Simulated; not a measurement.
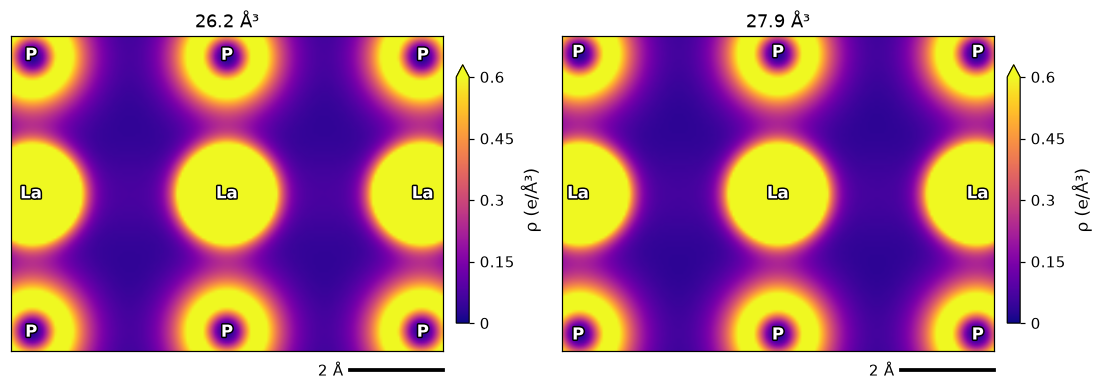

LaP. The valence electron density of cells scaled evenly to different volumes (given per atom above each panel), on the (11̄0) plane of each (indices in the axes of the cell below), at one length scale and on one colour scale.

Computed with Kohn-Sham DFT of a periodic cell, HSE06, built-in PAW.

In a PAW calculation such maps are meaningful between the atoms, not at the nuclei.

The largest cell:

```xyz
2
Lattice="0.0000 3.0325 3.0325 3.0325 0.0000 3.0325 3.0325 3.0325 0.0000" Properties=species:S:1:pos:R:3 pbc="T T T"
La    0.0000    0.0000    0.0000
P     3.0325    3.0325    3.0325
```

| volume (Å³/atom) | La–P contact in the plane (Å) | ρ at its midpoint (e/Å³) | pressure (GPa) | 
| --- | --- | --- | --- |
| 26.25 | 2.972 | 0.252 | 4.5 | 
| 26.79 | 2.992 | ? | ? | 
| 27.89 | 3.032 | 0.230 | −0.6 | 

Estimate the missing row, and compare with the calculation.

Over the known rows ln ρ falls by 1.52 per Å of La–P distance (the line through the two), which gives 0.244 e/Å³ at 2.992 Å; the calculation gives 0.244 e/Å³. For the pressure, a straight line in volume between the neighbouring rows gives 2.8 GPa; the calculation gives 2.6.

Run times: 3 timed runs behind this (HSE06 single point; inputs of 2 atoms) needed 33 to 37 s of wall time each, on one NVIDIA H100 GPU, with 2 threads of AMD EPYC 7R13 (Zen 3). The hosts were shared with other jobs. The program was a development build.
